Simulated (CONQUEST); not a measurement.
# A series of single points on Re

System: Re (P6₃/mmc, 4 atoms in the cell).
Method: Kohn-Sham DFT of a periodic cell, PBE, PseudoDojo NC PBE, no spin polarisation (CONQUEST 1.3).

The 7 runs differ only in the geometry, by an even scaling of the cell at fixed fractional positions. The structure derives from an entry of the Crystallography Open Database.

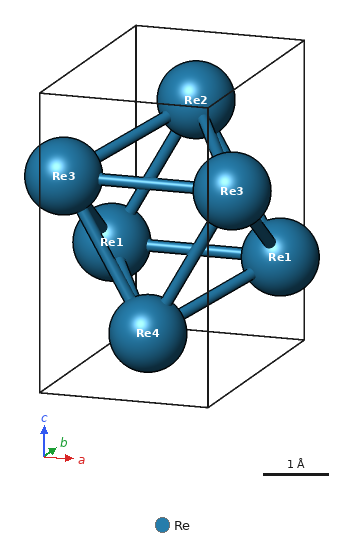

Figure 1. The structure of run 4 (ball-and-stick view of the cell of the calculation, seen slightly off an axis; atoms are numbered from 1 in the order of the input).

### Input of run 4
```
IO.Title Re
IO.Coordinates coords.dat
IO.FractionalAtomicCoords T
IO.Iprint 2
IO.Iprint_init 1
General.NumberOfSpecies 1
General.PseudopotentialType hamann
AtomMove.TypeOfRun static
AtomMove.FullStress T
Grid.PointsAlongX 32
Grid.PointsAlongY 48
Grid.PointsAlongZ 48
DM.SolutionMethod diagon
Diag.MPMesh T
Diag.GammaCentred T
Diag.MPMeshX 10
Diag.MPMeshY 6
Diag.MPMeshZ 6
Diag.kT 0.00183747
minE.SCTolerance 1e-6
SC.MaxIters 100
IO.AtomChargeOutput T
%block ChemicalSpeciesLabel
1 186.210 Re
%endblock
```

Command:
```bash
OMP_NUM_THREADS=1 Conquest
```

Lattice vectors (Å) and fractional positions of run 4:
```
   2.760800    0.000000    0.000000
   0.000000    4.458200    0.000000
   0.000000    0.000000    4.781846
Re  0.000000  0.750000  0.333333
Re  0.500000  0.750000  0.833333
Re  0.000000  0.250000  0.666667
Re  0.500000  0.250000  0.166667
```

Run 6 has the same physical settings and fractional positions; its lattice vectors (Å) are:
```
   2.797130    0.000000    0.000000
   0.000000    4.516867    0.000000
   0.000000    0.000000    4.844772
```

### Results, with one run withheld

| run | volume per atom (Å³) | free energy per atom, from the lowest run given (meV) | pressure (GPa) |
| --- | --- | --- | --- |
| 1 | 13.831 | 146.09 | 39.92 |
| 2 | 14.125 | 82.89 | 29.12 |
| 3 | 14.420 | 38.77 | 19.10 |
| 4 | 14.714 | 11.85 | 10.48 |
| 5 | 15.008 | 0.00 | 2.47 |
| 6 | 15.303 | ? | ? |
| 7 | 15.597 | 15.67 | −10.73 |

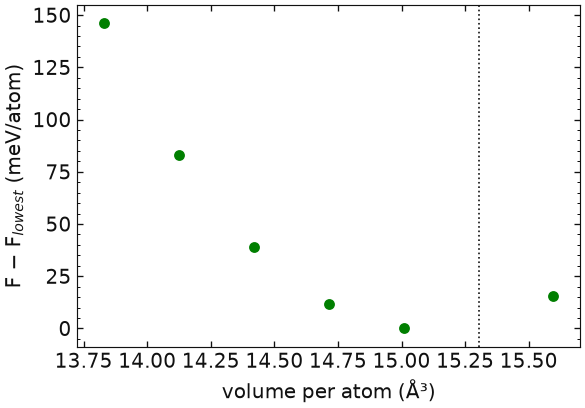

Figure 2. Free energy per atom of the runs given; the dotted line marks run 6.

Fit the runs given and predict run 6.

A cubic polynomial in V^(−2/3) (the Birch–Murnaghan form), fitted to the 6 runs given, misses them by at most 0.04 meV per atom. With x = V^(−2/3) − 0.16743 Å⁻², it reads F = 20.659 + 11240 x + 1.4859e+06 x² + 3.9334e+06 x³ (meV per atom). At run 6 it gives 1.81 meV per atom, and the run itself gives 1.78. The slope of the fit gives a pressure −dF/dV of −4.39 GPa there, and the run prints −4.54 GPa. The two needn't agree exactly: the fit is approximate, and the printed stress carries an error of its own. The fit has its minimum at 15.114 Å³ per atom, where V d²F/dV² gives 363 GPa. Cell shape and fractional positions are held, so this is the stiffness under even scaling; the relaxed bulk modulus wasn't computed.

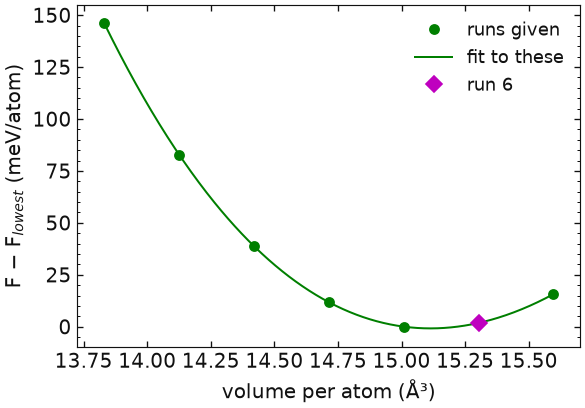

Figure 3. The fit and the withheld run.

### Some lines of the output (run 6)
```
[...]
          DFT Total Energy                 :      -347.104927156399413 Ha
          Free Energy (E-TS)               :      -347.128313540595229 Ha
          DFT Total Energy                 :      -347.126204723842193 Ha
          Free Energy (E-TS)               :      -347.127646213266928 Ha
          DFT Total Energy                 :      -347.126686538325600 Ha
          Free Energy (E-TS)               :      -347.127645388149006 Ha
          DFT Total Energy                 :      -347.126690491921977 Ha
          Free Energy (E-TS)               :      -347.127645505155556 Ha
          DFT Total Energy                 :      -347.126690486810844 Ha
          Free Energy (E-TS)               :      -347.127645275285886 Ha
          DFT Total Energy                 :      -347.126690282208187 Ha
      | Free Energy as E-TS      =      -347.127645275285886 Ha
      |* DFT total energy        =      -347.126690282208187 Ha
    force: Average pressure:     -4.53850948 GPa
```

Notes: Spin–orbit coupling is left out, which matters for Re. With a small basis of atomic orbitals these values can differ much from converged plane-wave results.

Cost: 7 timed runs behind this (PBE equation of state) took 87 s to 1.8 min of wall time each (median 95 s), on one thread of Intel Xeon 6975P-C (Granite Rapids). The hosts were shared with other jobs, which can slow a run.
